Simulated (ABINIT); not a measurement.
Geometry relaxation of TiSi (part 4 of 4)

The same run, continued: TiSi (Cmmm, 2 atoms in the cell); Kohn-Sham DFT of a periodic cell, r2SCAN, JTH PAW PBE v2.0, no spin polarisation (ABINIT 10.8.3); cutoff 489.81 eV, 7×7×5 k-mesh, fermi-dirac of 0.05 eV. The structure derives from a Materials Project entry.

Geometry of the input (Å; fractional positions):
```
1.8162  -2.1176  0.0000
1.8162  2.1176  0.0000
0.0000  0.0000  3.8039
Ti 0.5000  0.5000  0.0000
Si 0.0000  0.0000  0.5000
```

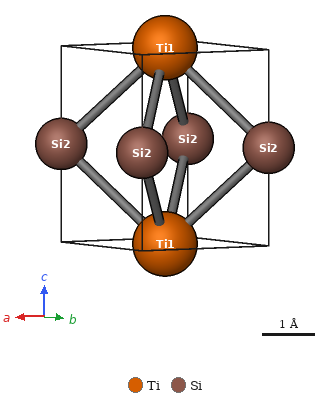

Figure 1. The geometry at step 4 of the log (ball-and-stick view of the cell of the calculation, seen at an oblique angle; atoms are numbered from 1 in the order of the input).

## Output, continued
```
 Cartesian coordinates (xcart) [bohr]
  3.46269907082440E+00 -5.54980066003528E-18  0.00000000000000E+00
  0.00000000000000E+00  0.00000000000000E+00  3.59338065548910E+00
 Reduced coordinates (xred)
  5.00000000000000E-01  5.00000000000000E-01  0.00000000000000E+00
  0.00000000000000E+00  0.00000000000000E+00  5.00000000000000E-01
 Cartesian forces (fcart) [Ha/bohr]; max,rms= 0.00000E+00 0.00000E+00 (free atoms)
 -0.00000000000000E+00 -0.00000000000000E+00 -0.00000000000000E+00
 -0.00000000000000E+00 -0.00000000000000E+00 -0.00000000000000E+00
 Gradient of E wrt nuclear positions in reduced coordinates (gred)
 -0.00000000000000E+00  0.00000000000000E+00  0.00000000000000E+00
 -0.00000000000000E+00  0.00000000000000E+00  0.00000000000000E+00
 Scale of Primitive Cell (acell) [bohr]
  5.21540694039228E+00  5.21540694039228E+00  7.18676131097819E+00
 Real space primitive translations (rprimd) [bohr]
  3.46269907082440E+00 -3.90002367926194E+00  0.00000000000000E+00
  3.46269907082440E+00  3.90002367926194E+00  0.00000000000000E+00
  0.00000000000000E+00  0.00000000000000E+00  7.18676131097819E+00
 Unitary Cell Volume (ucvol) [Bohr^3]=  1.94108793912224E+02
 Angles (23,13,12)= [degrees]
  9.00000000000000E+01  9.00000000000000E+01  9.67984223740691E+01
 Lengths [Bohr]
  5.21540694039228E+00  5.21540694039228E+00  7.18676131097819E+00
 Stress tensor in cartesian coordinates (strten) [Ha/bohr^3]
 -2.62139471455917E-06  0.00000000000000E+00  0.00000000000000E+00
  0.00000000000000E+00 -9.08528771248127E-07  0.00000000000000E+00
  0.00000000000000E+00  0.00000000000000E+00  6.24951949165786E-06
 Total energy (etotal) [Ha]= -5.73559358962727E+01

 Difference of energy with previous step (new-old):
           Absolute (Ha)=-3.23712E-06
           Relative     =-5.64392E-08

--- Iteration: ( 8/60) Internal Cycle: (1/1)
--------------------------------------------------------------------------------

---SELF-CONSISTENT-FIELD CONVERGENCE--------------------------------------------

--- !BeginCycle
iteration_state: {dtset: 1, itime: 8, icycle: 1, }
solver: {iscf: 17, nstep: 100, nline: 4, wfoptalg: 10, }
tolerances: {tolvrs: 1.00E-07, }
...

     iter   Etot(hartree)      deltaE(h)  residm     nres2
 ETOT  1  -57.355943814982    -5.736E+01 1.654E-05 1.346E-03
 ETOT  2  -57.355941568423     2.247E-06 2.039E-05 6.542E-04
 ETOT  3  -57.355939841232     1.727E-06 3.247E-04 2.180E-05
 ETOT  4  -57.355939938740    -9.751E-08 2.728E-05 6.850E-07
 ETOT  5  -57.355939945560    -6.820E-09 1.136E-04 8.435E-08

 At SCF step    5       nres2   =  8.43E-08 < tolvrs=  1.00E-07 =>converged.

Result for kinetic energy density :

--------------------------------------------------------------------------------
 Total kinetic energy density [Ha/Bohr^3]
)     Maximum=    1.2090E+00  at reduced coord.    0.5000    0.5000    0.0000
)     Minimum=    8.1653E-03  at reduced coord.    0.0000    0.0000    0.0000
   Integrated=    9.4309E+00
--------------------------------------------------------------------------------

 Cartesian components of stress tensor (hartree/bohr^3)
  sigma(1 1)=  1.47842218E-06  sigma(3 2)=  0.00000000E+00
  sigma(2 2)=  1.87914035E-06  sigma(3 1)=  0.00000000E+00
  sigma(3 3)=  5.78421061E-06  sigma(2 1)=  0.00000000E+00

--- !ResultsGS
iteration_state: {dtset: 1, itime: 8, icycle: 1, }
comment   : Summary of ground state results
lattice_vectors:
- [  3.4646799,  -3.9006346,   0.0000000, ]
- [  3.4646799,   3.9006346,   0.0000000, ]
- [  0.0000000,   0.0000000,   7.1838012, ]
lattice_lengths: [   5.21718,    5.21718,    7.18380, ]
lattice_angles: [ 90.000,  90.000,  96.775, ] # degrees, (23, 13, 12)
lattice_volume:   1.9417025E+02
convergence: {deltae: -6.820E-09, res2:  8.435E-08, residm:  1.136E-04, diffor: null, }
etotal    :  -5.73559399E+01
entropy   :   0.00000000E+00
fermie    :   3.55565691E-01
cartesian_stress_tensor: # hartree/bohr^3
- [  1.47842218E-06,   0.00000000E+00,   0.00000000E+00, ]
- [  0.00000000E+00,   1.87914035E-06,   0.00000000E+00, ]
- [  0.00000000E+00,   0.00000000E+00,   5.78421061E-06, ]
pressure_GPa:  -8.9653E-02
xred      :
- [  5.0000E-01,   5.0000E-01,   0.0000E+00, Ti]
- [  0.0000E+00,   0.0000E+00,   5.0000E-01, Si]
cartesian_forces: # hartree/bohr
- [ -0.00000000E+00,  -0.00000000E+00,  -0.00000000E+00, ]
- [ -0.00000000E+00,  -0.00000000E+00,  -0.00000000E+00, ]
force_length_stats: {min:   0.00000000E+00, max:   0.00000000E+00, mean:   0.00000000E+00, }
...

 Integrated electronic density in atomic spheres:
 ------------------------------------------------
 Atom  Sphere_radius  Integrated_density
    1        2.30803         10.29289807
    2        1.90945          1.51625184

---OUTPUT-----------------------------------------------------------------------

 Cartesian coordinates (xcart) [bohr]
  3.46467986835614E+00 -2.27560493330727E-16  0.00000000000000E+00
  0.00000000000000E+00  0.00000000000000E+00  3.59190061047061E+00
 Reduced coordinates (xred)
  5.00000000000000E-01  5.00000000000000E-01  0.00000000000000E+00
  0.00000000000000E+00  0.00000000000000E+00  5.00000000000000E-01
 Cartesian forces (fcart) [Ha/bohr]; max,rms= 0.00000E+00 0.00000E+00 (free atoms)
 -0.00000000000000E+00 -0.00000000000000E+00 -0.00000000000000E+00
 -0.00000000000000E+00 -0.00000000000000E+00 -0.00000000000000E+00
 Gradient of E wrt nuclear positions in reduced coordinates (gred)
 -0.00000000000000E+00  0.00000000000000E+00  0.00000000000000E+00
 -0.00000000000000E+00  0.00000000000000E+00  0.00000000000000E+00
 Scale of Primitive Cell (acell) [bohr]
  5.21717900596452E+00  5.21717900596452E+00  7.18380122094122E+00
 Real space primitive translations (rprimd) [bohr]
  3.46467986835614E+00 -3.90063458812596E+00  0.00000000000000E+00
  3.46467986835614E+00  3.90063458812596E+00  0.00000000000000E+00
  0.00000000000000E+00  0.00000000000000E+00  7.18380122094122E+00
 Unitary Cell Volume (ucvol) [Bohr^3]=  1.94170246707073E+02
 Angles (23,13,12)= [degrees]
  9.00000000000000E+01  9.00000000000000E+01  9.67747972954676E+01
 Lengths [Bohr]
  5.21717900596452E+00  5.21717900596452E+00  7.18380122094122E+00
 Stress tensor in cartesian coordinates (strten) [Ha/bohr^3]
  1.47842217962206E-06  0.00000000000000E+00  0.00000000000000E+00
  0.00000000000000E+00  1.87914034655706E-06  0.00000000000000E+00
  0.00000000000000E+00  0.00000000000000E+00  5.78421061478082E-06
 Total energy (etotal) [Ha]= -5.73559399455600E+01

 Difference of energy with previous step (new-old):
           Absolute (Ha)=-4.04929E-06
           Relative     =-7.05993E-08

--- Iteration: ( 9/60) Internal Cycle: (1/1)
--------------------------------------------------------------------------------

---SELF-CONSISTENT-FIELD CONVERGENCE--------------------------------------------

--- !BeginCycle
iteration_state: {dtset: 1, itime: 9, icycle: 1, }
solver: {iscf: 17, nstep: 100, nline: 4, wfoptalg: 10, }
tolerances: {tolvrs: 1.00E-07, }
...

     iter   Etot(hartree)      deltaE(h)  residm     nres2
 ETOT  1  -57.355939934864    -5.736E+01 4.356E-05 6.399E-04
 ETOT  2  -57.355939324909     6.100E-07 9.786E-05 2.394E-04
 ETOT  3  -57.355938723891     6.010E-07 1.926E-04 1.987E-05
 ETOT  4  -57.355938737877    -1.399E-08 9.936E-05 3.792E-07
 ETOT  5  -57.355938741908    -4.032E-09 1.720E-04 4.013E-08

 At SCF step    5       nres2   =  4.01E-08 < tolvrs=  1.00E-07 =>converged.

Result for kinetic energy density :

--------------------------------------------------------------------------------
 Total kinetic energy density [Ha/Bohr^3]
)     Maximum=    1.2090E+00  at reduced coord.    0.5000    0.5000    0.0000
)     Minimum=    8.1734E-03  at reduced coord.    0.0000    0.0000    0.0000
   Integrated=    9.4313E+00
--------------------------------------------------------------------------------

 Cartesian components of stress tensor (hartree/bohr^3)
  sigma(1 1)=  9.52955166E-07  sigma(3 2)=  0.00000000E+00
  sigma(2 2)=  2.84122894E-07  sigma(3 1)=  0.00000000E+00
  sigma(3 3)=  1.00862966E-06  sigma(2 1)=  0.00000000E+00

--- !ResultsGS
iteration_state: {dtset: 1, itime: 9, icycle: 1, }
comment   : Summary of ground state results
lattice_vectors:
- [  3.4656274,  -3.9004813,   0.0000000, ]
- [  3.4656274,   3.9004813,   0.0000000, ]
- [  0.0000000,   0.0000000,   7.1804366, ]
lattice_lengths: [   5.21769,    5.21769,    7.18044, ]
lattice_angles: [ 90.000,  90.000,  96.757, ] # degrees, (23, 13, 12)
lattice_volume:   1.9412475E+02
convergence: {deltae: -4.032E-09, res2:  4.013E-08, residm:  1.720E-04, diffor: null, }
etotal    :  -5.73559387E+01
entropy   :   0.00000000E+00
fermie    :   3.55672486E-01
cartesian_stress_tensor: # hartree/bohr^3
- [  9.52955166E-07,   0.00000000E+00,   0.00000000E+00, ]
- [  0.00000000E+00,   2.84122894E-07,   0.00000000E+00, ]
- [  0.00000000E+00,   0.00000000E+00,   1.00862966E-06, ]
pressure_GPa:  -2.2024E-02
xred      :
- [  5.0000E-01,   5.0000E-01,   0.0000E+00, Ti]
- [  0.0000E+00,   0.0000E+00,   5.0000E-01, Si]
cartesian_forces: # hartree/bohr
- [ -0.00000000E+00,  -0.00000000E+00,  -0.00000000E+00, ]
- [ -0.00000000E+00,  -0.00000000E+00,  -0.00000000E+00, ]
force_length_stats: {min:   0.00000000E+00, max:   0.00000000E+00, mean:   0.00000000E+00, }
...

 Integrated electronic density in atomic spheres:
 ------------------------------------------------
 Atom  Sphere_radius  Integrated_density
    1        2.30803         10.29212368
    2        1.90945          1.51606504

---OUTPUT-----------------------------------------------------------------------

 Cartesian coordinates (xcart) [bohr]
  3.46562739222522E+00 -5.52439829942948E-18  0.00000000000000E+00
  0.00000000000000E+00  0.00000000000000E+00  3.59021827571226E+00
 Reduced coordinates (xred)
  5.00000000000000E-01  5.00000000000000E-01  0.00000000000000E+00
  0.00000000000000E+00  0.00000000000000E+00  5.00000000000000E-01
 Cartesian forces (fcart) [Ha/bohr]; max,rms= 0.00000E+00 0.00000E+00 (free atoms)
 -0.00000000000000E+00 -0.00000000000000E+00 -0.00000000000000E+00
 -0.00000000000000E+00 -0.00000000000000E+00 -0.00000000000000E+00
 Gradient of E wrt nuclear positions in reduced coordinates (gred)
 -0.00000000000000E+00  0.00000000000000E+00  0.00000000000000E+00
 -0.00000000000000E+00  0.00000000000000E+00  0.00000000000000E+00
 Scale of Primitive Cell (acell) [bohr]
  5.21769369510605E+00  5.21769369510605E+00  7.18043655142451E+00
 Real space primitive translations (rprimd) [bohr]
  3.46562739222522E+00 -3.90048128750897E+00  0.00000000000000E+00
  3.46562739222522E+00  3.90048128750897E+00  0.00000000000000E+00
  0.00000000000000E+00  0.00000000000000E+00  7.18043655142451E+00
 Unitary Cell Volume (ucvol) [Bohr^3]=  1.94124750693357E+02
 Angles (23,13,12)= [degrees]
  9.00000000000000E+01  9.00000000000000E+01  9.67570030745573E+01
 Lengths [Bohr]
  5.21769369510605E+00  5.21769369510605E+00  7.18043655142451E+00
 Stress tensor in cartesian coordinates (strten) [Ha/bohr^3]
  9.52955166015970E-07  0.00000000000000E+00  0.00000000000000E+00
  0.00000000000000E+00  2.84122894014111E-07  0.00000000000000E+00
  0.00000000000000E+00  0.00000000000000E+00  1.00862965605672E-06
 Total energy (etotal) [Ha]= -5.73559387419083E+01

 Difference of energy with previous step (new-old):
           Absolute (Ha)= 1.20365E-06
           Relative     = 2.09856E-08

 At Broyd/MD step   9, gradients are converged :
  max grad (force/stress) = 1.0086E-04 < tolmxf= 5.0000E-04 ha/bohr (free atoms)

================================================================================

 ----iterations are completed or convergence reached----

 Mean square residual over all n,k,spin=   34.032E-08; max=  17.201E-05
 reduced coordinates (array xred) for    2 atoms
       0.500000000000      0.500000000000      0.000000000000
       0.000000000000      0.000000000000      0.500000000000
 rms dE/dt=  0.0000E+00; max dE/dt=  0.0000E+00; dE/dt below (all hartree)
    1       0.000000000000      0.000000000000      0.000000000000
    2       0.000000000000      0.000000000000      0.000000000000

 cartesian coordinates (angstrom) at end:
    1      1.83393103620262    -0.00000000000000     0.00000000000000
    2      0.00000000000000     0.00000000000000     1.89986169238550

 cartesian forces (hartree/bohr) at end:
    1     -0.00000000000000    -0.00000000000000    -0.00000000000000
    2     -0.00000000000000    -0.00000000000000    -0.00000000000000
 frms,max,avg= 0.0000000E+00 0.0000000E+00   0.000E+00  0.000E+00  0.000E+00 h/b

 cartesian forces (eV/Angstrom) at end:
    1     -0.00000000000000    -0.00000000000000    -0.00000000000000
    2     -0.00000000000000    -0.00000000000000    -0.00000000000000
 frms,max,avg= 0.0000000E+00 0.0000000E+00   0.000E+00  0.000E+00  0.000E+00 e/A
 length scales=  5.217693695106  5.217693695106  7.180436551425 bohr
              =  2.761084595049  2.761084595049  3.799723384771 angstroms
 Fermi (or HOMO) energy (hartree) =   0.35567   Average Vxc (hartree)=  -0.45484
 Eigenvalues (hartree) for nkpt=  48  k points:
 kpt#   1, nband= 12, wtk=  0.00408, kpt=  0.0000  0.0000  0.0000 (reduced coord)
  -1.81610   -0.91071   -0.89326   -0.89058   -0.10922    0.25793    0.28023    0.30170
   0.42554    0.44858    0.48149    0.56154
      occupation numbers for kpt#   1
   2.00000    2.00000    2.00000    2.00000    2.00000    2.00000    2.00000    2.00000
   0.00000    0.00000    0.00000    0.00000
 prteigrs : prtvol=0 or 1, do not print more k-points.

 Fermi (or HOMO) energy (eV) =   9.67834   Average Vxc (eV)= -12.37680
 Eigenvalues (   eV  ) for nkpt=  48  k points:
 kpt#   1, nband= 12, wtk=  0.00408, kpt=  0.0000  0.0000  0.0000 (reduced coord)
 -49.41863  -24.78161  -24.30672  -24.23382   -2.97211    7.01863    7.62552    8.20955
  11.57951   12.20652   13.10196   15.28037
 prteigrs : prtvol=0 or 1, do not print more k-points.

--- !EnergyTerms
iteration_state     : {dtset: 1, itime: 9, icycle: 1, }
comment             : Components of total free energy in Hartree
kinetic             :  9.43126692850755E+00
hartree             :  1.42580600914403E+01
xc                  : -5.37788033616849E+00
Ewald energy        : -4.52667038538019E+01
psp_core            :  2.49141323561414E+00
local_psp           : -3.94476731631699E+01
PAW spherical_terms :  6.55571596941634E+00
internal            : -5.73558011281619E+01
'-kT*entropy'       : -1.70033584236874E-04
total_energy        : -5.73559711617461E+01
total_energy_eV     : -1.56073548479562E+03
...

--- !EnergyTermsDC
iteration_state     : {dtset: 1, itime: 9, icycle: 1, }
comment             : '"Double-counting" decomposition of free energy'
band_energy         : -7.47821692391184E+00
Ewald energy        : -4.52667038538019E+01
psp_core            :  2.49141323561414E+00
xc_dc               : -1.41409969325996E+01
PAW spherical_terms :  7.03873576637510E+00
internal            : -5.73557687083241E+01
'-kT*entropy'       : -1.70033584236874E-04
total_energy_dc     : -5.73559387419083E+01
total_energy_dc_eV  : -1.56073460260689E+03
...

--- !EnergyTermsWithPAWCore
iteration_state     : {dtset: 1, itime: 9, icycle: 1, }
comment             : 'Components of total free energy, including PAW core contributions'
Total energy        : -1.14417824367973E+03
Total energy DC     : -1.14417821125989E+03
Total energy (eV)   : -3.11346761230173E+04
Total energy DC (eV): -3.11346752408286E+04
...

 Cartesian components of stress tensor (hartree/bohr^3)
  sigma(1 1)=  9.52955166E-07  sigma(3 2)=  0.00000000E+00
  sigma(2 2)=  2.84122894E-07  sigma(3 1)=  0.00000000E+00
  sigma(3 3)=  1.00862966E-06  sigma(2 1)=  0.00000000E+00

-Cartesian components of stress tensor (GPa)         [Pressure= -2.2024E-02 GPa]
- sigma(1 1)=  2.80369090E-02  sigma(3 2)=  0.00000000E+00
- sigma(2 2)=  8.35918414E-03  sigma(3 1)=  0.00000000E+00
- sigma(3 3)=  2.96749090E-02  sigma(2 1)=  0.00000000E+00

== END DATASET(S) ==============================================================
================================================================================

 -outvars: echo values of variables after computation  --------
            acell      5.2176936951E+00  5.2176936951E+00  7.1804365514E+00 Bohr
           etotal     -5.7355938742E+01
            fcart     -0.0000000000E+00 -0.0000000000E+00 -0.0000000000E+00
                      -0.0000000000E+00 -0.0000000000E+00 -0.0000000000E+00
            rprim      6.6420675393E-01 -7.4754892016E-01  0.0000000000E+00
                       6.6420675393E-01  7.4754892016E-01  0.0000000000E+00
                       0.0000000000E+00  0.0000000000E+00  1.0000000000E+00
           strten      9.5295516602E-07  2.8412289401E-07  1.0086296561E-06
                       0.0000000000E+00  0.0000000000E+00  0.0000000000E+00
           xangst      1.8339310362E+00 -2.9233856820E-18  0.0000000000E+00
                       0.0000000000E+00  0.0000000000E+00  1.8998616924E+00
             xred      5.0000000000E-01  5.0000000000E-01  0.0000000000E+00
                       0.0000000000E+00  0.0000000000E+00  5.0000000000E-01
 Calculation completed.
```

## Trajectory as extended XYZ (Å, eV, eV/Å), 9 frames, from step=0 to step=8
```
2
Lattice="1.8162 -2.1176 0.0000 1.8162 2.1176 0.0000 0.0000 0.0000 3.8039" Properties=species:S:1:pos:R:3:forces:R:3 step=0 energy=-1560.72908
Ti    1.8162    0.0000    0.0000    0.0000   0.0000   0.0000
Si    0.0000    0.0000    1.9020    0.0000   0.0000   0.0000
2
Lattice="1.8155 -2.1086 0.0000 1.8155 2.1086 0.0000 0.0000 0.0000 3.7987" Properties=species:S:1:pos:R:3:forces:R:3 step=1 energy=-1560.73105
Ti    1.8155    0.0000    0.0000    0.0000   0.0000   0.0000
Si    0.0000    0.0000    1.8993    0.0000   0.0000   0.0000
2
Lattice="1.8171 -2.0817 0.0000 1.8171 2.0817 0.0000 0.0000 0.0000 3.7894" Properties=species:S:1:pos:R:3:forces:R:3 step=2 energy=-1560.73321
Ti    1.8171    0.0000    0.0000    0.0000   0.0000   0.0000
Si    0.0000    0.0000    1.8947    0.0000   0.0000   0.0000
2
Lattice="1.8202 -2.0758 0.0000 1.8202 2.0758 0.0000 0.0000 0.0000 3.7919" Properties=species:S:1:pos:R:3:forces:R:3 step=3 energy=-1560.73360
Ti    1.8202    0.0000    0.0000    0.0000   0.0000   0.0000
Si    0.0000    0.0000    1.8959    0.0000   0.0000   0.0000
2
Lattice="1.8291 -2.0648 0.0000 1.8291 2.0648 0.0000 0.0000 0.0000 3.8009" Properties=species:S:1:pos:R:3:forces:R:3 step=4 energy=-1560.73409
Ti    1.8291    0.0000    0.0000    0.0000   0.0000   0.0000
Si    0.0000    0.0000    1.9004    0.0000   0.0000   0.0000
2
Lattice="1.8316 -2.0637 0.0000 1.8316 2.0637 0.0000 0.0000 0.0000 3.8033" Properties=species:S:1:pos:R:3:forces:R:3 step=5 energy=-1560.73444
Ti    1.8316    0.0000    0.0000    0.0000   0.0000   0.0000
Si    0.0000    0.0000    1.9016    0.0000   0.0000   0.0000
2
Lattice="1.8324 -2.0638 0.0000 1.8324 2.0638 0.0000 0.0000 0.0000 3.8031" Properties=species:S:1:pos:R:3:forces:R:3 step=6 energy=-1560.73453
Ti    1.8324    0.0000    0.0000    0.0000   0.0000   0.0000
Si    0.0000    0.0000    1.9015    0.0000   0.0000   0.0000
2
Lattice="1.8334 -2.0641 0.0000 1.8334 2.0641 0.0000 0.0000 0.0000 3.8015" Properties=species:S:1:pos:R:3:forces:R:3 step=7 energy=-1560.73464
Ti    1.8334    0.0000    0.0000    0.0000   0.0000   0.0000
Si    0.0000    0.0000    1.9008    0.0000   0.0000   0.0000
2
Lattice="1.8339 -2.0640 0.0000 1.8339 2.0640 0.0000 0.0000 0.0000 3.7997" Properties=species:S:1:pos:R:3:forces:R:3 step=8 energy=-1560.73460
Ti    1.8339    0.0000    0.0000    0.0000   0.0000   0.0000
Si    0.0000    0.0000    1.8999    0.0000   0.0000   0.0000
```

## Summary

| quantity | value |
| --- | --- |
| outcome | converged |
| space group (tolerance 0.01 Å) | Cmmm (65) |
| electrons treated | 16 |
| free energy | −1560.7346 eV |
| Fermi energy | 9.678 eV |
| gap on the k-point mesh | none (metallic) |
| pressure | −0.02 GPa |
| final volume | 28.77 Å³ |
| largest force (length of the vector) at the end | under 0.001 eV/Å |
| final cell | a = 2.761 Å, b = 2.761 Å, c = 3.800 Å, α = 90.00°, β = 90.00°, γ = 96.76° |
| hardware | 1 thread of Arm Neoverse V1, 24 GiB of memory available, shared host |
| wall time | 7.1 min |
| peak memory | 0.13 GiB |
